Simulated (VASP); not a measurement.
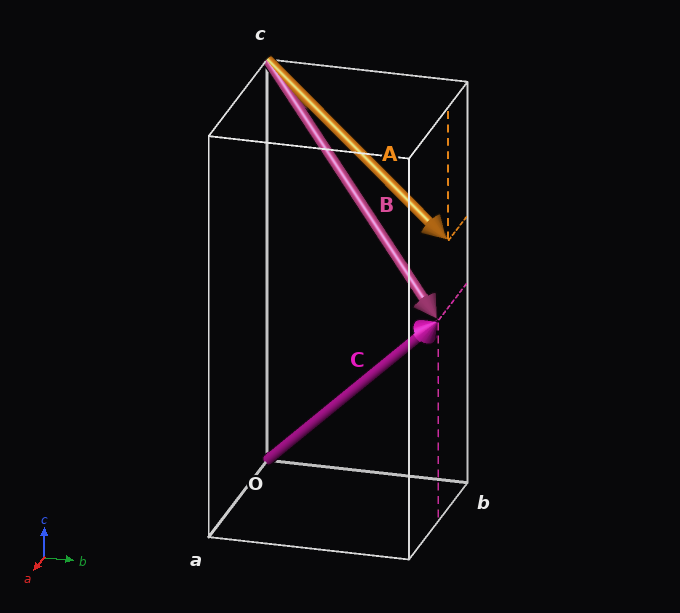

Each arrow starts at a corner of the unit cell and ends on its surface; where a tip isn't a corner, dashed lines run from it parallel to the axes. Crystal: LiTiO₂, a cell listed in the Materials Project, as set up for an electronic-structure calculation. All values are computed from the atomic coordinates in the standard setting (tolerance 0.002 Å).

a = 4.046 Å, b = 4.046 Å, c = 8.415 Å, α = 90.00°, β = 90.00°, γ = 90.00°.

### Index the directions.

Arrow A runs from (0, 0, 1) to (1/3, 1, 2/3), so [1 3 −1]; Arrow B runs from (0, 0, 1) to (1/2, 1, 1/2), so [1 2 −1]; Arrow C runs from (0, 0, 0) to (1/2, 1, 1/2), so [1 2 1].

### How long is the vector ua + vb + wc in each case, and what angles do the directions make?

A 15.314 Å; B 12.356 Å; C 12.356 Å. A–B: 11.5°. A–C: 76.6°. B–C: 85.9°.

Timing: the PBE single point behind this (8 atoms in its input) took 3.7 min of wall time on one MPI rank of Intel Xeon Platinum 8488C (Sapphire Rapids). The command was `mpirun -np 1 vasp_std > vasp.out`. The host was shared with other jobs, which can slow a run.
